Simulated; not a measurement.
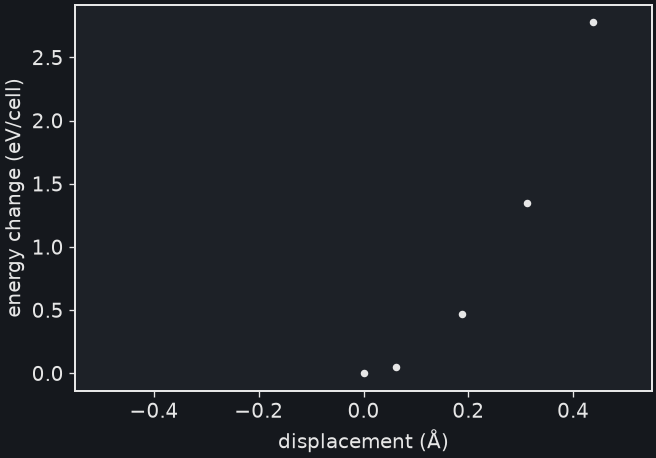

The figure shows the energy change against displacement for TiSi₂, space group Fddd (No. 70).

Structure:
```
CELL_PARAMETERS angstrom
0.00000 4.13518 4.27960
2.40387 0.00000 4.27960
2.40387 4.13518 0.00000
ATOMIC_POSITIONS crystal
Ti 0.75000 0.75000 0.75000
Ti 0.50000 0.50000 0.50000
Si 0.08682 0.41318 0.08682
Si 0.41318 0.08682 0.41318
Si 0.16318 0.83682 0.16318
Si 0.83682 0.16318 0.83682
```

Method: all atoms of one element of a crystal moved along a line, all else fixed, by plane-wave density functional theory with PAW datasets, free energies less that of the undisturbed cell; scalar-relativistic. Level: PBE, no spin polarisation.

- wave cutoff: 420 eV
- k mesh: 14×14×14
- occupations: Gaussian
- smearing width: 0.15 eV
- k shift: (0, 0, 0) (mesh steps)
- start: relaxed
- moved element: Ti
- direction: (0, 0, 1) (Cartesian unit vector)

The points at displacement −0.375, −0.125, 0.25 and 0.5 follow from computed ones by symmetry.

The points at displacement −0.5000 Å, −0.3750 Å, −0.2500 Å, −0.1250 Å, 0.1250 Å, 0.2500 Å, 0.3750 Å and 0.5000 Å are left out of the plot. What values does the calculation give there?

```json
{"displacement (Å)": "-0.5000", "energy change (eV/cell)": "3.74"}
{"displacement (Å)": "-0.3750", "energy change (eV/cell)": "1.99"}
{"displacement (Å)": "-0.2500", "energy change (eV/cell)": "0.84"}
{"displacement (Å)": "-0.1250", "energy change (eV/cell)": "0.21"}
{"displacement (Å)": "0.1250", "energy change (eV/cell)": "0.21"}
{"displacement (Å)": "0.2500", "energy change (eV/cell)": "0.84"}
{"displacement (Å)": "0.3750", "energy change (eV/cell)": "1.99"}
{"displacement (Å)": "0.5000", "energy change (eV/cell)": "3.74"}
```

Time and hardware: 9 of the runs behind this (PBE single point; inputs of 6 atoms) took 15 to 27 s of wall time each (median 26 s), on one thread of AMD EPYC 9R45 (Zen 5). Launch command: `dft run input.yaml --threads 1 --pin off --max-ram 2560MiB --backend cpu --events-out ev --progress --plain --runs-dir out`. The hosts were shared, so the times are rough. The program was a development build.
